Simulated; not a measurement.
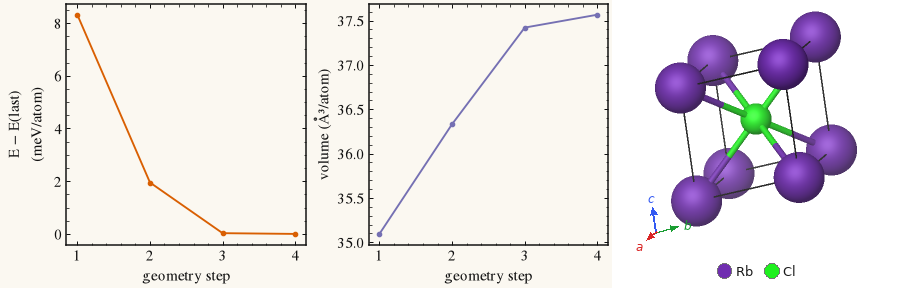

Beside the plot: the structure at the start.

History of a geometry optimisation. RbCl (Fm-3m, 2 atoms in the cell); DFT, PBE, plane waves, PAW; cutoff 420 eV, 6×6×6 k-mesh, Fermi–Dirac smearing of 0.02 eV. Atoms and cell relax. A closing SCF on a freshly chosen basis isn't drawn.

The optimisation met its thresholds at geometry 4, counting the start as the first. The energy fell by about 8.3 meV/atom from the first step to the last. All forces vanish by symmetry, so only the cell moves. The volume grows from 35.1 to 37.6 Å³ per atom (+7 %).

The PBE relaxation behind this (2 atoms in its input) needed 2.5 s on 2 threads (processor not recorded). The program was a development build.
